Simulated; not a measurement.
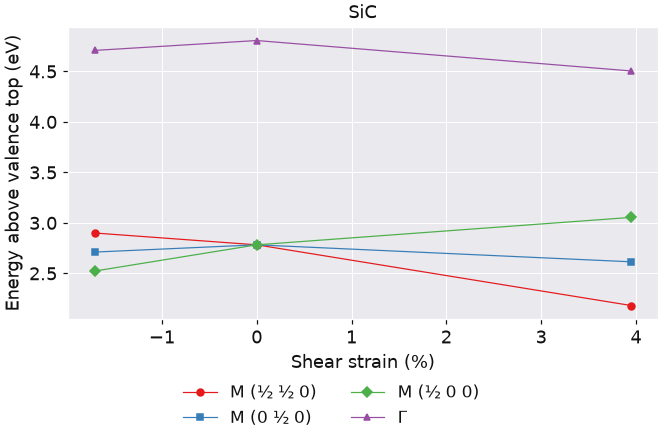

Lowest conduction level at each named k point, counted from the valence-band top at Γ.

System: wurtzite SiC, space group P6_3mc, 4 atoms in the cell, relaxed with r2SCAN; unstrained, a = 3.075 Å, c = 5.048 Å (hexagonal axes). The cell is sheared in the xy plane (engineering strain), and the atoms are relaxed again with r2SCAN. Points keep the names of the unstrained cell; those that the strain makes unlike carry their reduced coordinates. Level of theory: PBE, built-in PAW set, no spin polarisation, no spin-orbit coupling, 12×12×6 k mesh, 420 eV cutoff, Fermi-Dirac smearing of 0.02 eV.

**How does the strain split the M points of the conduction band?**

Unstrained, the M points are equivalent. At +3.95 % the lowest conduction level is 2.18 eV at M (½ ½ 0), 2.61 eV at M (0 ½ 0) and 3.05 eV at M (½ 0 0) above the valence top, a splitting of 0.87 eV, or 221 meV for each 1 % of strain on average.

The values:
```
 strain  M (½ ½ 0) (eV)  M (0 ½ 0) (eV)  M (½ 0 0) (eV)  Γ (eV)
−1.71 %            2.90            2.71            2.52    4.71
    0 %            2.78            2.78            2.78    4.80
+3.95 %            2.18            2.61            3.05    4.50
```

The smallest gap over all k points computed is 2.20, 2.28 and 2.10 eV in turn; it lies up to 0.50 eV under the lowest value plotted. The strain splits the twofold valence top at Γ, and levels count from its highest part. LDA, GGA and most meta-GGA functionals understate gaps.

Run times: 3 timed runs behind this (PBE single point; inputs of 4 atoms) took 1.4 to 5.9 s of wall time each, on 4 threads of Arm Neoverse V1 or Intel Xeon Platinum 8259CL (Skylake/Cascade Lake). Launch command: `dft run input.yaml --threads 4 --pin off --max-ram 5529MiB --backend cpu --events-out ev --progress --plain --runs-dir out`. The hosts were shared with other jobs. The program was a development build.
